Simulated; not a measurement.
Run report: CdI₂, single-point calculation (part 1 of 2)

CdI₂ (3 atoms in the cell), computed with DFT, PBEsol, plane waves, PAW, spin-orbit coupling.

The structure derives from an entry of the Crystallography Open Database.

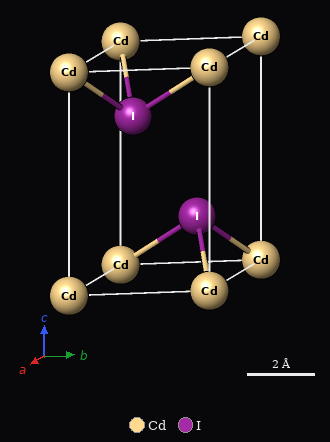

Fig. 1: The structure (ball-and-stick view of the cell of the calculation, seen slightly off an axis).

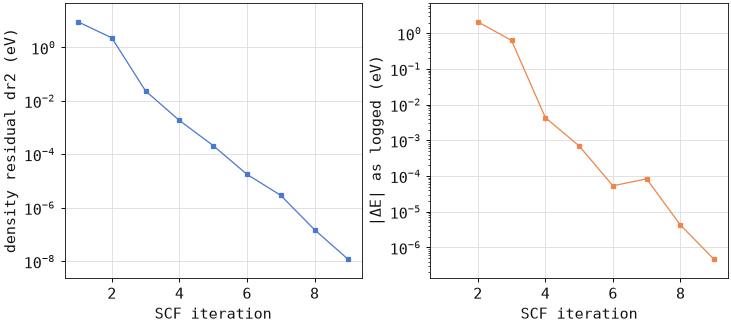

Fig. 2: Convergence of the self-consistent field: density residual dr2 and size of the energy change against the SCF iteration. The residual falls at every step.

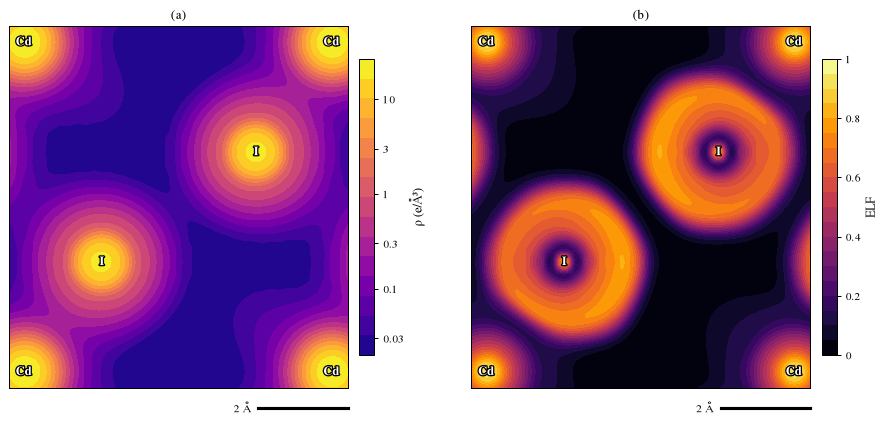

Fig. 3: (a) valence pseudo-density; (b) electron localisation function on the (110) plane of the conventional cell. Away from the nuclei the density in this plane falls to 0.005 e/Å³ at its lowest. The strong features right at Cd lie inside the PAW spheres (semicore, d or f shells) and say nothing about bonding. The fields are those of the smooth PAW valence density.

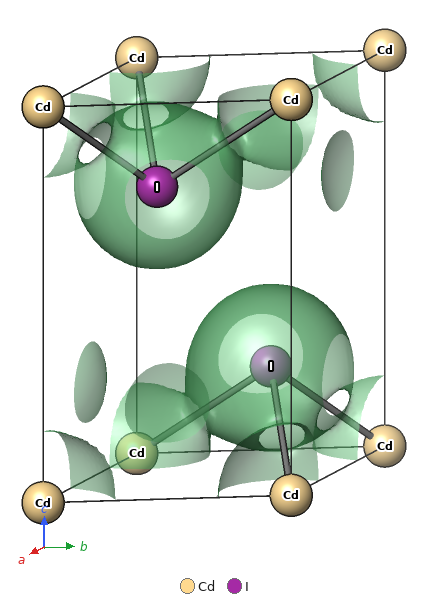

Fig. 4: Isosurface of the valence electron density at 0.2 e/Å³ (green), seen slightly off an axis. Sticks mark near contacts. The outline is the cell set on symmetry axes. At this value the density is joined into sheets; it holds about 90 % of the electrons treated as valence (semicore included). On the grid the lowest density along these lines, outside the cores, is 0.24 e/Å³ (Cd–I, 2.99 Å).

These pictures come from the run below.

## Input
```yaml
crystal:
  lattice:
    - [4.243999037062, -2.886752481414e-11, 0.0]
    - [-2.121999518506, 3.675410979747, 0.0]
    - [0.0, 0.0, 6.858999713]
  atoms:
    - { symbol: Cd, position: [0.0, 0.0, 0.0] }
    - { symbol: I, position: [0.3333333333333, 0.6666666666667, 0.2492] }
    - { symbol: I, position: [0.6666666666667, 0.3333333333333, 0.7508] }
basis:
  ecutwfc: 500
  ecutrho_ratio: 4
  xc_grid: 2
kpoints:
  mp_grid: { grid: [8, 8, 4] }
hamiltonian:
  xc: pbesol
scf:
  occupations: { method: gaussian, width: 0.05 }
output:
  forces: true
  stress: true
  write_density: true
  write_potential: true
  elf: true
  volumetric_format: npy
magnetization:
  noncollinear: true
  spin_orbit: true
```

Command:
```bash
dft run input.yaml --threads 4 --pin off --max-ram 9216MiB --backend cpu --events-out ev --progress --plain --runs-dir out
```

## The program's output
```
Engine: dft, x86_64-unknown-linux-gnu
Pseudopotentials: kind: paw_fr
Pseudopotential: Cd, paw_fr, valence charge 20, recommended cutoff 420 eV (normal), Cd.paw#standard-fr
Pseudopotential: I, paw_fr, valence charge 17, recommended cutoff 420 eV (normal), I.paw#standard-fr
Functional definition: PBEsol
  exchange = pbesol_x
  correlation = pbesol_c
non-collinear run that drives no moment, with spin-orbit: no starting moment large enough to seed its density (crystal.atoms[].spin), no starting occupations that ask for one, no magnetisation constraint and no magnetic field, so the semilocal B_xc is pinned to zero
Crystal: 3 atoms, lattice volume = 106.990 Å³
Basis set: ecut = 500 eV, 2731 PW (Γ), exchange–correlation on 64×64×108 points (8 copies of the dense FFT grid, shifted against one another)
Bands: 66, of which v1, the nominal top of the filled ones, is band 54 counted from 1 (53 counted from 0)
Symmetry: 12 space group operations + 12 with time reversal
Magnetic group: BNS 164.86 (UNI 1316), of the structure as read, at distance tolerance 4.7e-5 Å
k-points: 35 of 256
Projection manifold: j_resolved (fully-relativistic pseudo-atomic orbitals)
Non-local potential: Cd, projectors of the file, l = 0: 3, l = 1: 4, l = 2: 4, l = 3: 2
Non-local potential: I, projectors of the file, l = 0: 2, l = 1: 4, l = 2: 4, l = 3: 4
PAW form: soft (Blöchl's): semilocal exchange-correlation on the pseudo side does not see the compensation charge
PAW frozen core: Cd, regenerated for the run's functional, and the local potential with it (the file was generated under x = pbe(κ = 0.804, μ = 0.2195149727645171), c = pbe(β = 0.06672455060314922))
PAW frozen core: I, regenerated for the run's functional, and the local potential with it (the file was generated under x = pbe(κ = 0.804, μ = 0.2195149727645171), c = pbe(β = 0.06672455060314922))
PAW one-centre angular grid: Cd, 590 points (default); XC on 64 Gauss nodes
PAW one-centre angular grid: I, 590 points (default); XC on 64 Gauss nodes
Initial density: superposition of atomic densities (chi_scale 0.1, normalization cell, long waves kept (reshape's long-wave potential 0.20 eV rms))
Initial wavefunctions: pseudopotential atomic-orbital guess
Functional: x = pbesol(κ = 0.804, μ = 0.12345679012345678), c = pbesol(β = 0.046)
SCF iter   1: F=—  HF=-23061.646568 eV  |F-HF|=—  |Δ(HF+E_count)|=         —  Δρ=6.34e-2  dr2=9.00e0  dr2_m=0.00e0 (ungated)  ethr=3.10e-3  |M|=0.00e0 ∫|m|=0.00e0 μB  |m|>n=0.0e0 m-floor=0.0e0 τ_xc=0.0e0  β_m=0.30  ⟨swp⟩=9.7  Hψ=6053  notcnv=0  defer=60
preconditioner: auto → Resta (q_TF=auto, 2.434 Å⁻¹)  ε∞=3.1  [insulator: Δε(μ)=1.186 eV  Ē_g=12.726 eV  σ=0.050 eV  W_gap=1.00  n_scr=22 (ndim 8)  ℏωp=18.3 eV  f_vac=0.116  D(μ)=0.00/eV (n_scr^D=0)  ε∞_Penn≈3.1]
spin=Noncollinear: Resta preconditioning applied to the charge; magnetization (m_x, m_y, m_z) channels mix plain (no charge-response kernel on spin).
SCF iter   2: F=—  HF=-23059.549326 eV  |F-HF|=—  |Δ(HF+E_count)|=    2.10e0  Δρ=2.98e-2  dr2=2.25e0  dr2_m=0.00e0 (ungated)  ethr=3.10e-3  |M|=0.00e0 ∫|m|=0.00e0 μB  |m|>n=0.0e0 m-floor=0.0e0 τ_xc=0.0e0  β_m=0.44  ⟨swp⟩=3.2  Hψ=1920  notcnv=0  defer=224
SCF iter   3: F=—  HF=-23058.919988 eV  |F-HF|=—  |Δ(HF+E_count)|=   6.29e-1  Δρ=7.31e-3  dr2=2.33e-2  dr2_m=0.00e0 (ungated)  ethr=3.10e-3  |M|=0.00e0 ∫|m|=0.00e0 μB  |m|>n=0.0e0 m-floor=0.0e0 τ_xc=0.0e0  β_m=0.63  ⟨swp⟩=3.7  Hψ=1661  notcnv=0  defer=224
SCF iter   4: F=—  HF=-23058.924324 eV  |F-HF|=—  |Δ(HF+E_count)|=   4.34e-3  Δρ=1.40e-3  dr2=1.84e-3  dr2_m=0.00e0 (ungated)  ethr=4.32e-5  |M|=0.00e0 ∫|m|=0.00e0 μB  |m|>n=0.0e0 m-floor=0.0e0 τ_xc=0.0e0  β_m=0.80  ⟨swp⟩=2.0  Hψ=2335  notcnv=0  defer=230
SCF iter   5: F=—  HF=-23058.925024 eV  |F-HF|=—  |Δ(HF+E_count)|=   6.99e-4  Δρ=4.13e-4  dr2=2.11e-4  dr2_m=0.00e0 (ungated)  ethr=3.40e-6  |M|=0.00e0 ∫|m|=0.00e0 μB  |m|>n=0.0e0 m-floor=0.0e0 τ_xc=0.0e0  β_m=0.87  ⟨swp⟩=2.0  Hψ=1495  notcnv=0  defer=230
SCF iter   6: F=—  HF=-23058.925077 eV  |F-HF|=—  |Δ(HF+E_count)|=   5.34e-5  Δρ=1.21e-4  dr2=1.78e-5  dr2_m=0.00e0 (ungated)  ethr=3.90e-7  |M|=0.00e0 ∫|m|=0.00e0 μB  |m|>n=0.0e0 m-floor=0.0e0 τ_xc=0.0e0  β_m=0.89  ⟨swp⟩=2.2  Hψ=1730  notcnv=0  defer=230
SCF iter   7: F=—  HF=-23058.925161 eV  |F-HF|=—  |Δ(HF+E_count)|=   8.32e-5  Δρ=4.14e-5  dr2=2.90e-6  dr2_m=0.00e0 (ungated)  ethr=3.29e-8  |M|=0.00e0 ∫|m|=0.00e0 μB  |m|>n=0.0e0 m-floor=0.0e0 τ_xc=0.0e0  β_m=0.90  ⟨swp⟩=2.0  Hψ=1948  notcnv=0  defer=230
SCF iter   8: F=—  HF=-23058.925165 eV  |F-HF|=—  |Δ(HF+E_count)|=   4.21e-6  Δρ=1.08e-5  dr2=1.51e-7  dr2_m=0.00e0 (ungated)  ethr=5.38e-9  |M|=0.00e0 ∫|m|=0.00e0 μB  |m|>n=0.0e0 m-floor=0.0e0 τ_xc=0.0e0  β_m=0.91  ⟨swp⟩=2.0  Hψ=1775  notcnv=0  defer=230
SCF iter   9: F=-23058.925165 eV  HF=-23058.925165 eV  |F-HF|=3.81e-8  |Δ(HF+E_count)|=   4.59e-7  Δρ=2.68e-6  dr2=1.16e-8  dr2_m=0.00e0 (ungated)  ethr=1.85e-10  |M|=0.00e0 ∫|m|=0.00e0 μB  |m|>n=0.0e0 m-floor=0.0e0 τ_xc=0.0e0  ⟨swp⟩=20.5  Hψ=9174  notcnv=0
SCF 1 converged in 9 iterations: F = -23058.925165 eV  dr2 = 1.16e-8
  greatest PAW one-centre occupation: 1.000 electrons in one spin orbital (limit 2), on the Cd atom at site 0 (counted from 0), in its partial waves of l = 0
SCF converged after 9 iterations
Magnetization: |M| = 0.0000 μB,  M = (+0.0000, +0.0000, +0.0000) μB
Absolute magnetization: 0.0000 μB (∫|m|)
  site 0: m = (+0.0000, +0.0000, +0.0000) μB, |m| = 0.0000 μB  (R = 1.23 Å)
  site 1: m = (+0.0000, +0.0000, +0.0000) μB, |m| = 0.0000 μB  (R = 1.23 Å)
  site 2: m = (+0.0000, +0.0000, +0.0000) μB, |m| = 0.0000 μB  (R = 1.23 Å)
Free energy (F): -23058.925165 eV
Harris-Foulkes:  -23058.925165 eV  (|F-HF|=3.81e-8)
Internal energy: -23058.925165 eV  (E = F + TS)
E sigma→0 (E₀):  -23058.925165 eV
Fermi energy:    7.459370 eV
--- Per-component energies (eV) ---
  E_band       = -1261.535029
  E_kinetic    = 883.436217
  E_local      = -8382.789999  (includes V_loc(G=0)·N_el)
  E_nonlocal   = -140.749583
  E_hartree    = 4115.060808
  E_xc         = -429.037111
  E_vxc        = -476.714422  (∫ρ·V_xc dr)
  E_paw        = -13496.037291  (= ΣΔE_a)
  E_vpaw       = -1374.839955  (= ΣTr[D̂ρ^β])
  E_aug_tail   = -0.000038  (compensation charges beyond the density's cutoff)
  E_ewald      = -5609.984390
  E_core_change = 1.176220  (= ΣΔE_core)
  E_smearing   = -0.000000  (= −TS)
  E_closure    = -0.000000  (closes the sum)
  Σ components = -23058.925165   (vs F -23058.925165, Δ=0.00e0)
--- Forces (eV/Å), atoms counted from 1 ---
  atom   1  Cd     0.00000000     0.00000000     0.00000000
  atom   2  I     -0.00000000     0.00000000    -0.07982276
  atom   3  I      0.00000000     0.00000000     0.07982276
  max |Σ_I F_I| component: 2.31e-18 eV/Å
--- Stress (GPa, compression-positive) ---
       -0.361543       0.000000      -0.000000
        0.000000      -0.361543      -0.000000
       -0.000000      -0.000000      -0.204241
  P = ⅓ Tr σ = -0.3091 GPa (-3.091 kbar)
--- Band table (eV; the first three rows and the last of 35) ---
  k-point 0: bands = ["-95.1668", "-95.1668", "-60.3351", "-60.3351", "-54.4908", "-54.4908", "-54.4879", "-54.4879", "-38.6258", "-38.6258", "-38.6256", "-38.6256", "-38.6125", "-38.6125", "-38.6121", "-38.6121", "-36.9132", "-36.9132", "-36.9131", "-36.9131", "-36.9021", "-36.9021", "-36.9016", "-36.9016", "-36.8958", "-36.8958", "-36.8954", "-36.8954", "-6.0279", "-6.0279", "-5.3109", "-5.3109", "-1.7401", "-1.7401", "-1.7014", "-1.7014", "-1.1260", "-1.1260", "-1.0066", "-1.0066", "-0.9706", "-0.9706", "2.2879", "2.2879", "5.0569", "5.0569", "5.5847", "5.5847", "6.1694", "6.1694", "6.2974", "6.2974", "6.3065", "6.3065", "8.5168", "8.5168", "10.4382", "10.4382", "12.2555", "12.2555", "12.5213", "12.5213", "14.4374", "14.4374", "15.0765", "15.0765"]
  k-point 1: bands = ["-95.1668", "-95.1668", "-60.3351", "-60.3351", "-54.4908", "-54.4908", "-54.4879", "-54.4879", "-38.6257", "-38.6257", "-38.6256", "-38.6256", "-38.6125", "-38.6125", "-38.6122", "-38.6122", "-36.9131", "-36.9131", "-36.9131", "-36.9131", "-36.9021", "-36.9021", "-36.9017", "-36.9017", "-36.8957", "-36.8957", "-36.8954", "-36.8954", "-5.9585", "-5.9585", "-5.4060", "-5.4060", "-1.7400", "-1.7400", "-1.6999", "-1.6999", "-1.1230", "-1.1230", "-1.0066", "-1.0066", "-0.9681", "-0.9681", "2.5797", "2.5797", "4.7860", "4.7860", "5.6191", "5.6191", "5.8132", "5.8132", "6.0878", "6.0878", "6.4014", "6.4014", "9.1501", "9.1501", "10.4740", "10.4740", "12.1543", "12.1543", "12.4071", "12.4071", "14.2842", "14.2842", "14.5043", "14.5043"]
```

Timing: the run behind this (3 atoms in its input) took 18 s (wall time) on 4 threads of Intel Xeon Platinum 8259CL (Skylake/Cascade Lake), with a peak memory of 1.1 GiB. The host was shared, and the program was a development build.
